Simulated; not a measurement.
## Energy of Cu along a strain of the cell

System: Cu (1 atom in the cell).
Method: DFT r2SCAN, scalar-relativistic, plane waves, PAW, no spin polarisation.

The 7 runs differ only in the geometry, by a strain of the cell at fixed fractional positions. Against run 4, the strain is εxx = −0.93 η and εyy = η. The structure derives from an entry of the Crystallography Open Database.

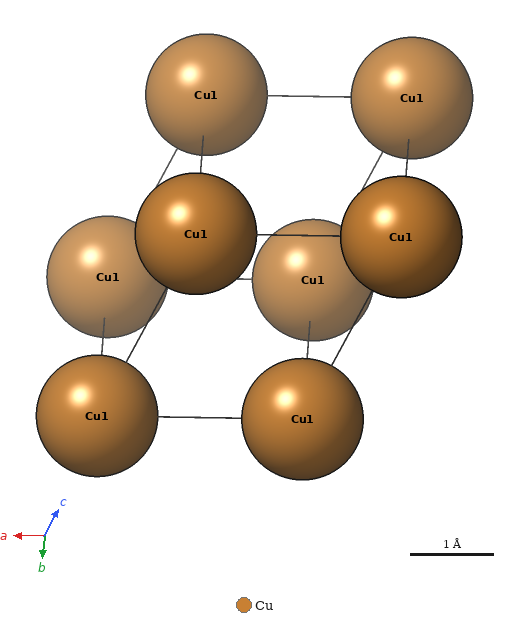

Figure 1. The structure of run 4 (spheres-only view of the reduced cell, seen at an oblique angle; atoms are numbered from 1 in the order of the input). An atom can appear more than once, as a periodic image.

### Input of run 4
```yaml
crystal:
  lattice:
    - [0.0, 1.73971875, 1.8075]
    - [1.87528125, 0.0, 1.8075]
    - [1.87528125, 1.73971875, 0.0]
  atoms:
    - { symbol: Cu, position: [0.0, 0.0, 0.0] }
basis:
  ecutwfc: 500
kpoints:
  mp_grid: { grid: [22, 22, 22] }
hamiltonian:
  xc: r2scan
scf:
  occupations: { method: gaussian, width: 0.15 }
output:
  forces: true
  stress: true
  eigenvalues: true
```

Command:
```bash
dft run input.yaml --threads 1 --pin off --max-ram 2560MiB --backend cpu --events-out ev --progress --plain --runs-dir out
```

Run 2 differs from it as follows:
```diff
-    - [0.0, 1.73971875, 1.8075]
-    - [1.87528125, 0.0, 1.8075]
-    - [1.87528125, 1.73971875, 0.0]
+    - [0.0, 1.60415625, 1.8075]
+    - [2.01084375, 0.0, 1.8075]
+    - [2.01084375, 1.60415625, 0.0]
```

### Results, with one run withheld

```tsv
run	strain parameter η (%)	free energy per atom, from the lowest run given (meV)	pressure (GPa)
1	−9.7351	61.68	−0.33
2	−7.7922	?	?
3	−1.9429	10.91	−4.05
4	0.0000	4.03	−4.48
5	1.9532	0.00	−4.72
6	11.6883	20.12	−3.44
7	19.4805	82.01	1.22
```

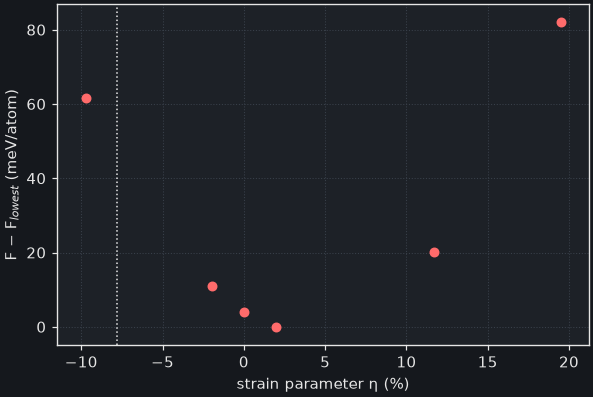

Figure 2. Free energy per atom of the runs given; the dotted line marks run 2.

Estimate the energy of run 2 from the others.

A cubic polynomial in the coordinate, fitted to the 6 runs given, misses them by at most 0.41 meV per atom. With x = η − 3.5740, it reads F = −0.85345 − 0.18572 x + 0.33936 x² − 2.6741e-06 x³ (meV per atom). At run 2 it gives 45.10 meV per atom, and the run itself gives 44.85. The fit has its minimum at η = 3.8476 %.

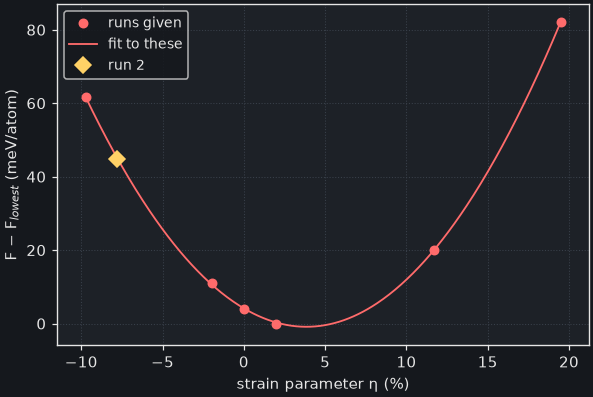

Figure 3. The fit and the withheld run.

### Output, shortened to warnings, some set-up lines, iterations and results (run 2)
```
Basis set: ecut = 500 eV, 297 PW (Γ), exchange–correlation on 72×80×80 points (64 copies of the dense FFT grid, shifted against one another)
Symmetry: 8 space group operations
k-points: 1530 of 10648
Initial density: superposition of atomic densities (neutral atoms: chi_scale 0, normalization atom), corrected by the library's trained network
[...]
SCF iter   1: F=—  HF=-6631.207457 eV  |F-HF|=—  |Δ(HF+E_count)|=         —  Δρ=4.03e-2  dr2=1.04e-1  dr2_τ=7.98e-4  ethr=1.77e-3  ⟨swp⟩=5.0  Hψ=105468  notcnv=0
SCF iter   2: F=—  HF=-6631.219178 eV  |F-HF|=—  |Δ(HF+E_count)|=   1.17e-2  Δρ=3.95e-2  dr2=9.82e-2  dr2_τ=1.09e-3  ethr=5.45e-4  ⟨swp⟩=2.1  Hψ=47988  notcnv=0  defer=615
SCF iter   3: F=—  HF=-6631.188556 eV  |F-HF|=—  |Δ(HF+E_count)|=   3.06e-2  Δρ=4.06e-3  dr2=1.10e-3  dr2_τ=7.42e-6  ethr=5.17e-4  ⟨swp⟩=2.2  Hψ=36188  notcnv=0  defer=615
SCF iter   4: F=—  HF=-6631.188489 eV  |F-HF|=—  |Δ(HF+E_count)|=   6.74e-5  Δρ=4.03e-4  dr2=1.59e-5  dr2_τ=6.63e-7  ethr=5.79e-6  ⟨swp⟩=1.5  Hψ=26190  notcnv=0  defer=614
SCF iter   5: F=—  HF=-6631.188494 eV  |F-HF|=—  |Δ(HF+E_count)|=   4.80e-6  Δρ=1.53e-4  dr2=1.38e-6  dr2_τ=2.96e-8  ethr=8.36e-8  ⟨swp⟩=2.3  Hψ=28395  notcnv=0  defer=614
SCF iter   6: F=—  HF=-6631.188497 eV  |F-HF|=—  |Δ(HF+E_count)|=   2.95e-6  Δρ=3.82e-5  dr2=1.07e-7  dr2_τ=1.21e-9  ethr=7.26e-9  ⟨swp⟩=2.0  Hψ=29315  notcnv=0  defer=614
SCF iter   7: F=-6631.188497 eV  HF=-6631.188497 eV  |F-HF|=4.46e-11  |Δ(HF+E_count)|=   1.85e-8  Δρ=2.06e-6  dr2=1.90e-10  dr2_τ=1.22e-11  ethr=5.26e-10  ⟨swp⟩=5.9  Hψ=91759 …
SCF 1 converged in 7 iterations: F = -6631.188497 eV  dr2 = 1.90e-10
SCF converged after 7 iterations
Free energy (F): -6631.188497 eV
Harris-Foulkes:  -6631.188497 eV  (|F-HF|=4.46e-11)
Internal energy: -6631.185381 eV  (E = F + TS)
E sigma→0 (E₀):  -6631.186939 eV
Entropy (-TS):   -0.003116 eV (-3.116 meV/atom)
Fermi energy:    16.825110 eV
--- Per-component energies (eV) ---
  E_band       = -381.762483
  E_kinetic    = 299.861551
  E_local      = -4042.341237  (includes V_loc(G=0)·N_el)
  E_nonlocal   = 395.813972
  E_hartree    = 1786.210036
  E_xc         = -83.748467
  E_vxc        = -124.589628  (∫ρ·V_xc dr)
  E_paw        = -1678.539299  (= ΣΔE_a)
  E_vpaw       = -491.895259  (= ΣTr[D̂ρ^β])
  E_aug_tail   = 0.000149  (compensation charges beyond the density's cutoff)
  E_vtau       = 8.966777  (kinetic-family band-sum trace: ∫τ·v_τ [+ j·A + Jᵃ·Aᵃ] dr)
  E_ewald      = -3308.140979
  E_core_change = -0.301108  (= ΣΔE_core)
  E_smearing   = -0.003116  (= −TS)
  E_closure    = 0.000000  (closes the sum)
  Σ components = -6631.188497   (vs F -6631.188497, Δ=0.00e0)
--- Forces (eV/Å), atoms counted from 1 ---
  atom   1  Cu     0.00000000     0.00000000    -0.00000000
  max |Σ_I F_I| component: 2.96e-31 eV/Å
--- Stress (GPa, compression-positive) ---
      -10.269049      -0.000000       0.000000
       -0.000000       1.663256      -0.000000
        0.000000      -0.000000       3.794454
  P = ⅓ Tr σ = -1.6038 GPa (-16.038 kbar)
```

Timing: 7 timed runs behind this (r2SCAN single point) took 46 to 65 s of wall time each (median 59 s), on one thread of Intel Xeon at 2.5 GHz (Skylake/Cascade Lake). The hosts were shared with other jobs. The program was a development build.
